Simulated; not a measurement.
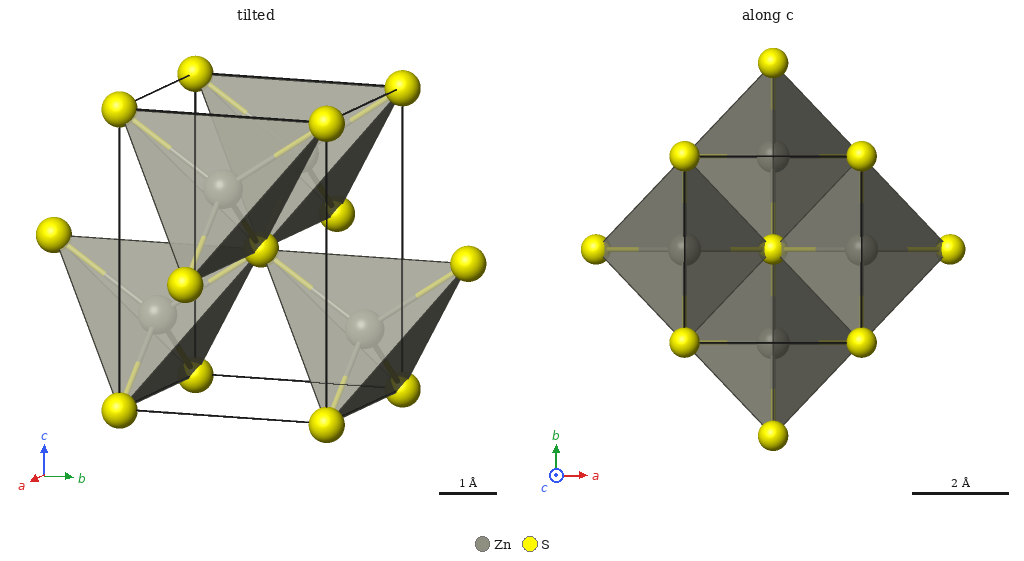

Shown here is a polyhedral view of the crystal, taken slightly off an axis and along the c axis. The conventional unit cell is drawn as a box. Some neighbours outside the box are added.

ZnS, space group Imm2 (No. 44), a = 3.712 Å, b = 3.908 Å, c = 5.388 Å, α = 90.00°, β = 90.00°, γ = 90.00°. The cell started as a structure based on an entry of the Crystallography Open Database. The cell was then strained or its atoms displaced on purpose. The program was used for an electronic-structure calculation on it.

This one geometry was computed with an electronic-structure code (DFT, plane waves, PAW) at three levels of theory: HSE06, PBE and r2SCAN. It was relaxed with r2SCAN and then strained.

**Which level gives the highest pressure at this volume, and what does that say about its equilibrium volume?**

Highest: PBE (2.3 GPa), which points to the largest equilibrium volume. Lowest, with the smallest volume: r2SCAN (0.1 GPa). Levels within 0.5 GPa of each other can't be told apart.

**How does the band gap change with the level of theory?**

PBE: a gap of 1.97 eV, direct; r2SCAN: a gap of 2.52 eV, direct; HSE06: a gap of 3.18 eV, direct.

**Collect the results in a table.**

| level | cutoff (eV) | k-mesh of the run's cell | gap (eV) | pressure (GPa) |
| --- | --- | --- | --- | --- |
| HSE06 | 420 | 6×6×6 | 3.18 | 1.6 |
| PBE | 420 | 8×8×8 | 1.97 | 2.3 |
| r2SCAN | 500 | 8×8×8 | 2.52 | 0.1 |

Gaps are taken on the k-mesh, the band path or extra points of each run.

Wall-clock times with 2 atoms in the input: PBE single point, 1.5 s; r2SCAN single point, 3.6 s; HSE06 single point, 28 s. They ran on 4 threads of Arm Neoverse V2. Launch command: `dft run input.yaml --threads 4 --pin off --max-ram 5529MiB --backend cpu --events-out ev --progress --plain --runs-dir out`. Each time covers all that its run computed. The hosts were shared, and the program was a development build.
